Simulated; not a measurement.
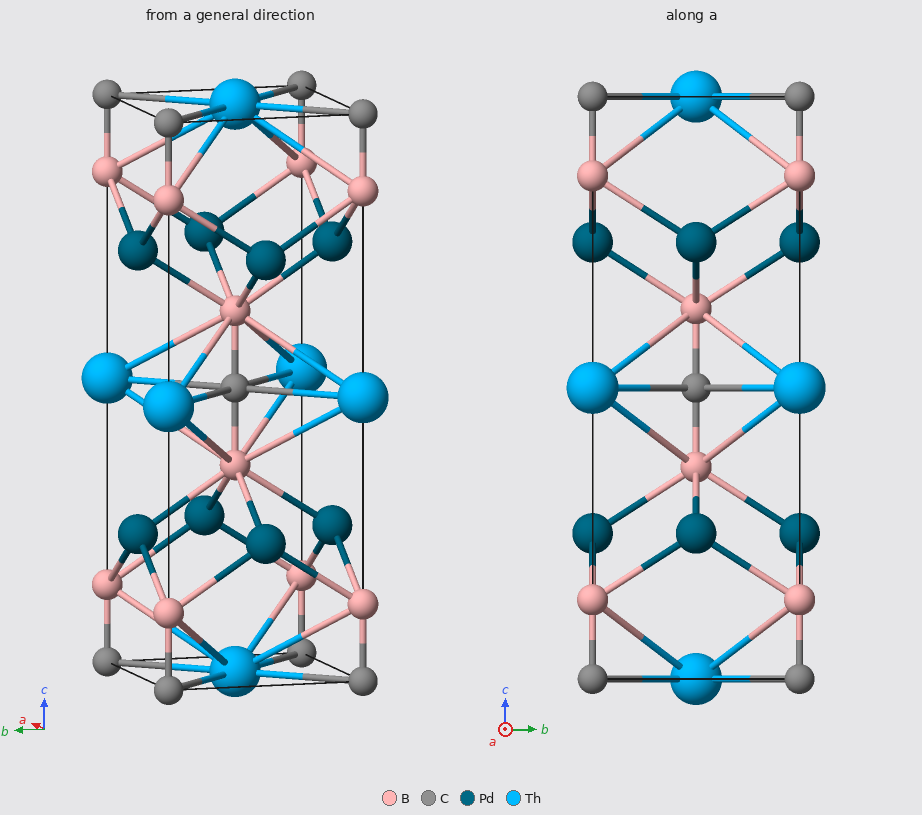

A ball-and-stick rendering, viewed from a general direction and along the a axis. The outline marks the conventional unit cell.

Bond cut-offs: B–C up to 1.86 Å, B–Pd up to 2.90 Å, B–Th up to 3.77 Å, C–Th up to 3.47 Å (cut-off distances).

> Which compound is drawn?

ThB$_{2}$Pd$_{2}$C. The cell holds 2 Th, 4 B, 4 Pd, 2 C, counting shared atoms by their share.

> To which lattice type does it belong?

Body-centred tetragonal.

> Which of the 230 space groups is it?

I4/mmm (No. 139), with B on 4e, C on 2a, Pd on 4d and Th on 2b.

> To which atoms is each C bonded?

Four Th and two B in a distorted octahedral arrangement.

> What extended units do the bonds make?

The bonds build a three-dimensional framework.

The initial geometry was a structure listed in the Materials Project. It was relaxed with DFT PBE, scalar-relativistic, plane waves, PAW under a constraint or pressure on the cell, so some stress remains.

At this level of theory the cell isn't at rest (stretched, at -7 GPa), so its distances can differ from those at equilibrium, the more so the softer the solid.

Run time: the PBE fixed-volume relaxation behind this (6 atoms in its input) took 3.6 s of wall time on 8 threads of Intel Xeon Platinum 8488C (Sapphire Rapids). The command was `dft run input.yaml --threads 8 --pin off --max-ram 12288MiB --backend cpu --events-out ev --progress --plain --runs-dir out`. The host was shared with other jobs. The program was a development build.
